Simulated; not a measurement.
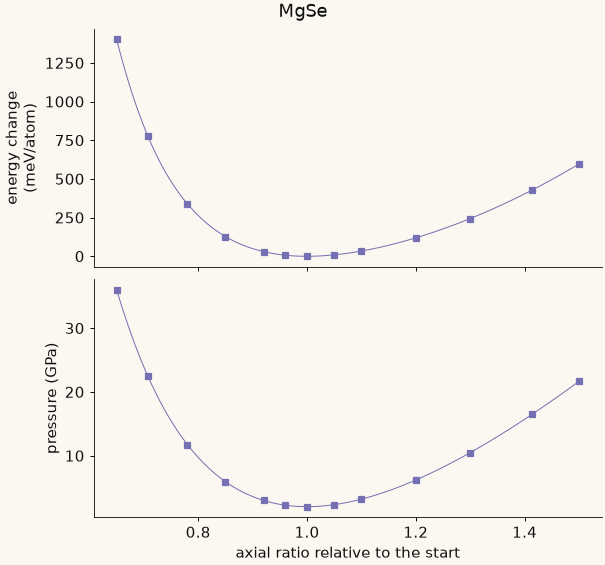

The figure shows the energy change and pressure against relative axial ratio for MgSe, space group Fm-3m (No. 225).

The given structure:
```
CELL_PARAMETERS angstrom
0.00000 2.72550 2.72550
2.72550 0.00000 2.72550
2.72550 2.72550 0.00000
ATOMIC_POSITIONS crystal
Mg 0.00000 0.00000 0.00000
Se 0.50000 0.50000 0.50000
```

Calculation: deformation of a crystal at fixed volume, lengths along the axis scaled against those across it, fractional coordinates fixed, by plane-wave density functional theory with PAW datasets, free energies less that of the undisturbed cell, pressure positive in compression; scalar-relativistic. Level: PBE, no spin polarisation.

```csv
setting,value
wave cutoff,420 eV
k mesh,10×10×10
occupations,Gaussian
smearing width,0.05 eV
k shift,"(0, 0, 0) (mesh steps)"
start,as given
path,tetragonal
axis direction,"(0, 0, 1) (Cartesian unit vector)"
```

Question: Where is the energy change lowest, and are there other minima?

Answer: The lowest computed point is at relative axial ratio 1.000 (0 meV/atom), in a single well.

Question: Read off the course of the pressure.

Answer: It goes from 36.0 GPa at relative axial ratio 0.650 to 21.7 GPa at 1.500, not monotonically, with a low of 2.0 GPa at 1.000.

Note: reference crystal is not relaxed.

Time and hardware: 13 of the runs behind this (PBE single point; inputs of 2 atoms) needed 2.6 to 5.1 s of wall time each (median 3.6 s), on one thread of Arm Neoverse V1. Launch command: `dft run input.yaml --threads 1 --pin off --max-ram 2560MiB --backend cpu --events-out ev --progress --plain --runs-dir out`. The hosts were shared with other jobs. The program was a development build.
